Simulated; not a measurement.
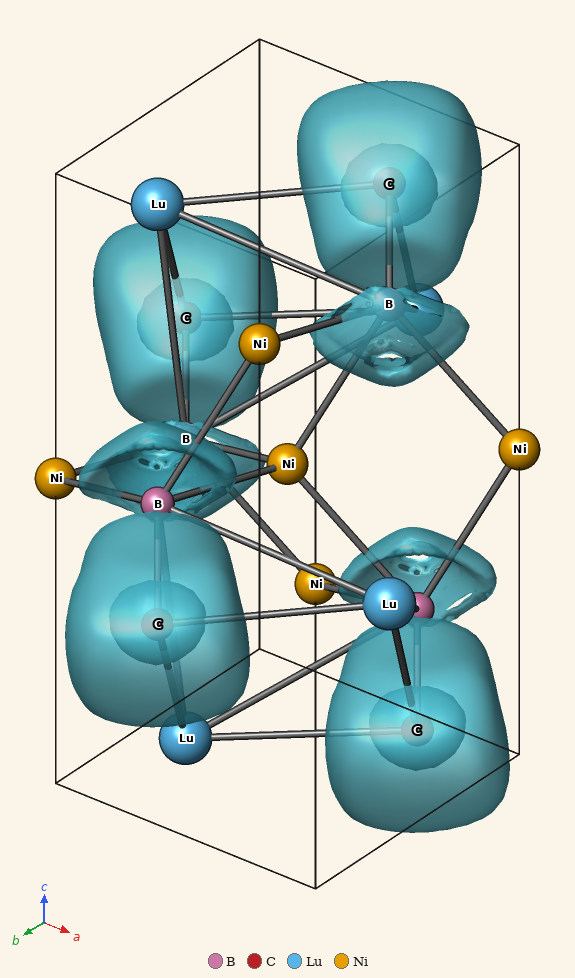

Figure. LuNiBC. Isosurface of the electron localisation function at 0.65 (cyan), seen at an oblique angle. Core shells and regions of very low density are left out. Sticks mark near contacts.

Space group P4/nmm; a structure from a database of computed crystals, not necessarily the ambient phase; computed without spin polarisation.

Computed with DFT PBE, scalar-relativistic, plane waves, PAW.

Core electrons are frozen (PAW), and the valence fields are smoothed inside the atomic spheres.

**Describe the localisation domains.**

At this value the surface marks out two regions on C in which the atom's valence shell and bonds are merged and two regions wrapped around B (the valence shell of each), counted in one cell of 8 atoms. Any copies at cell faces, edges or corners count once. Along the contacts the grid gives the following. B–C (1.50 Å): the ELF peaks at about 0.90 between the atoms. Ni–B (2.09 Å): the ELF peaks at about 0.70 in the valence shell of B, 0.7 Å from its nucleus, and is about 0.35 at the midpoint.

**Does the calculation make it a metal, or give it a gap?**

It has no gap at the Fermi level in this calculation.

Time and hardware: the PBE cell relaxation behind this (8 atoms in its input) needed 10 s of wall time on 8 threads of AMD EPYC 9R45 (Zen 5), with a peak memory of 0.86 GiB. Launch command: `dft run input.yaml --threads 8 --pin off --max-ram 14336MiB --backend cpu --events-out ev --progress --plain --runs-dir out`. The host was shared with other jobs. The program was a development build.
